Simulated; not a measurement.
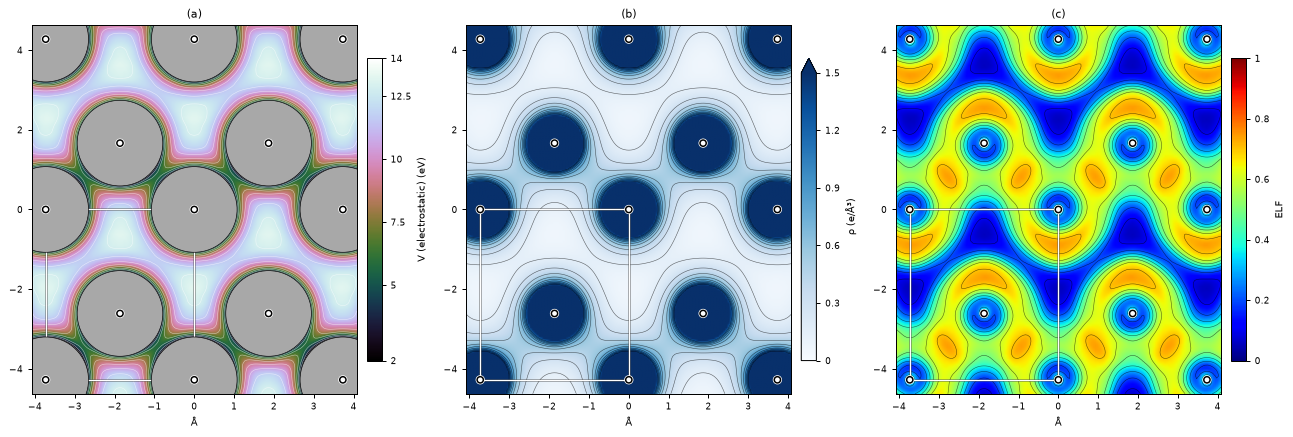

As. (a) electrostatic potential (local pseudopotential plus Hartree) felt by an electron; (b) valence pseudo-density; (c) ELF on the (010) plane of the conventional cell. Circles mark the nuclei in the plane (As). Grey discs cover the atomic cores in the potential map.

Space group Cmce.

Theory: DFT PBEsol, scalar-relativistic, plane waves, PAW.

In a PAW calculation such maps are meaningful between the atoms, not at the nuclei.

```yaml
crystal:
  lattice:
    - [3.73065, 0.00000, 0.00000]
    - [0.00000, 10.87950, 0.00000]
    - [0.00000, 0.00000, 4.27659]
  atoms:
    - { symbol: As, position: [0.00000, 0.88800, 0.94474] }
    - { symbol: As, position: [0.50000, 0.38800, 0.94474] }
    - { symbol: As, position: [0.00000, 0.38800, 0.55526] }
    - { symbol: As, position: [0.50000, 0.88800, 0.55526] }
    - { symbol: As, position: [0.00000, 0.11200, 0.05526] }
    - { symbol: As, position: [0.50000, 0.61200, 0.05526] }
    - { symbol: As, position: [0.00000, 0.61200, 0.44474] }
    - { symbol: As, position: [0.50000, 0.11200, 0.44474] }
```

Q: Read the bonding off the picture.

A:
- Atoms in the plane: As.
- As–As (2.50 Å): ρ is about 0.51 e/Å³ halfway; the ELF peaks at about 0.75 between the atoms.
- Between the atoms the lowest density in this plane is 0.06 e/Å³.
- Outside the cores the potential energy rises away from the atoms and is highest about 2.0 Å from the nearest atoms; its zero is arbitrary.

Q: Does the calculation make it a metal, or give it a gap?

A: It has no gap at the Fermi level in this calculation.

Cost: a run of the PBEsol cell relaxation behind this (4 atoms in its input) took 97 s (wall time) on one thread of Intel Xeon 6975P-C (Granite Rapids), with a peak memory of 0.69 GiB. Launch command: `dft run input.yaml --threads 1 --pin off --max-ram 2560MiB --backend cpu --events-out ev --progress --plain --runs-dir out`. The host was shared, and the program was a development build.
